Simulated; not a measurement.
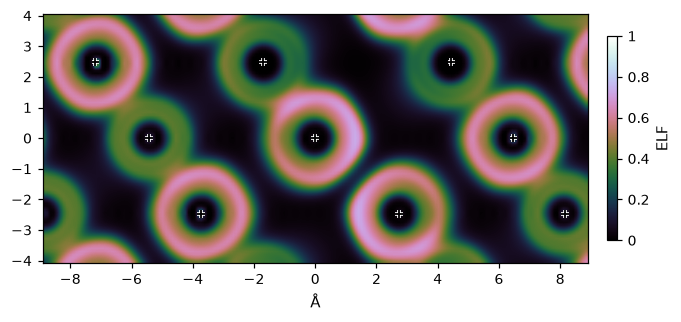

The electron localisation function on a plane through atoms (crosses mark nuclei in the plane).

Method: Kohn-Sham DFT of a periodic cell, HSE06, built-in PAW.

Candidates:
A. Ge₂Sb₂Te₅, a = 4.29 Å, b = 4.29 Å, c = 17.10 Å, α = 90.00°, β = 90.00°, γ = 120.00°. Space group P-3m1; a structure from a database of computed crystals, not necessarily the ambient phase; not relaxed (largest force 0.4 eV/Å).
B. Ti₂AlC, a = 3.06 Å, b = 3.06 Å, c = 13.69 Å, α = 90.00°, β = 90.00°, γ = 120.00°. Space group P6₃/mmc; a structure from a database of computed crystals, not necessarily the ambient phase; not relaxed (largest force 0.4 eV/Å); computed pressure about −2 GPa in this cell.
C. Te₄Pt₃, a = 3.99 Å, b = 3.99 Å, c = 35.39 Å, α = 90.00°, β = 90.00°, γ = 120.00°. Space group R-3m; not relaxed (largest force 1.0 eV/Å).

Which system is this?

Answer. Candidate A: Ge₂Sb₂Te₅ on the (110) plane of the conventional cell, which holds Te, Sb and Ge. Ge–Te (3.00 Å): the ELF peaks at about 0.65 in the valence shell of Te, 1.3 Å from its nucleus, and is about 0.55 at the midpoint. Sb–Te (3.01 Å): the ELF peaks at about 0.70 in the valence shell of Te, 1.3 Å from its nucleus, and is about 0.65 at the midpoint.

Wall time of the runs: HSE06 single point (9 atoms), 77 s; HSE06 band structure (2 runs, 7 to 8 atoms), 3.7 to 11 min each. They ran on one NVIDIA H100 GPU, with 2 threads of AMD EPYC 7R13 (Zen 3). This isn't a like-for-like benchmark. The hosts were shared, and the program was a development build.
